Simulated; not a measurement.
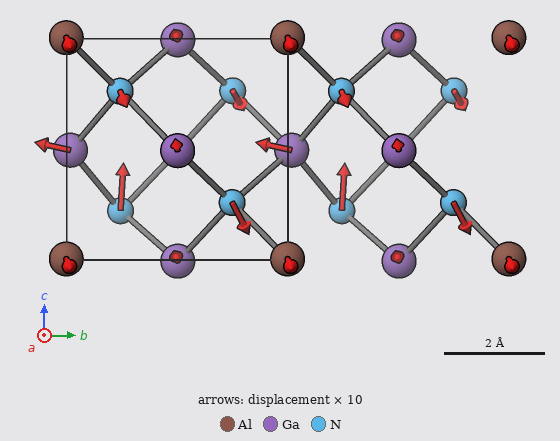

This is a relaxation of crystalline AlGa$_{3}$N$_{4}$ (set up in P1). The starting structure is drawn; red arrows show the displacements, 10 times their true length.

Style: ball-and-stick. Shown: the cell of the calculation, repeated 1 × 2 × 1 with one cell outlined, along the a axis.

Case: all atoms moved at random, sigma 0.05 Å for each component; relaxed back.

Method: DFT r2SCAN, scalar-relativistic, plane waves, PAW. (plane-wave cutoff 500 eV; k-point mesh 6 × 6 × 6; occupations gaussian; smearing width 0.05 eV; no spin polarisation; atoms relaxed in a fixed cell; force threshold 0.01 eV/Å; at most 80 steps)

Describe the change and its energy.

Answer. The largest moves, 0.099 Å, are those of Al and N atoms. By element the largest moves are N 0.099 Å, Al 0.098 Å, Ga 0.079 Å. The cell stays as it was. Among the contacts that change: Ga–N 1.839 → 1.948 Å, Al–N 1.978 → 1.892 Å, Ga–N 2.020 → 1.948 Å, Ga–N 1.880 → 1.948 Å. Bond angles that change, for instance: N–Al–N 101.9° → 109.5°, Al–N–Ga 117.2° → 110.6°, N–Al–N 115.0° → 109.5°. The space group (tolerance 0.01 Å) goes from P1 (No. 1) to P-43m (No. 215). The energy falls by 0.439 eV per cell of the calculation in 3 accepted moves (4 points after the start). The largest force component goes from 2.1 to 0.0011 eV/Å. 1 step only repeated the SCF at the same geometry.

Timing: the r2SCAN relaxation behind this (8 atoms in its input) took 2 min (wall time) on 2 threads of Intel Xeon 6975P-C (Granite Rapids), with a peak memory of 0.98 GiB. Launch command: `dft run input.yaml --threads 2 --pin off --max-ram 5120MiB --backend cpu --events-out ev --progress --plain --runs-dir out`. The host was shared, and the program was a development build.
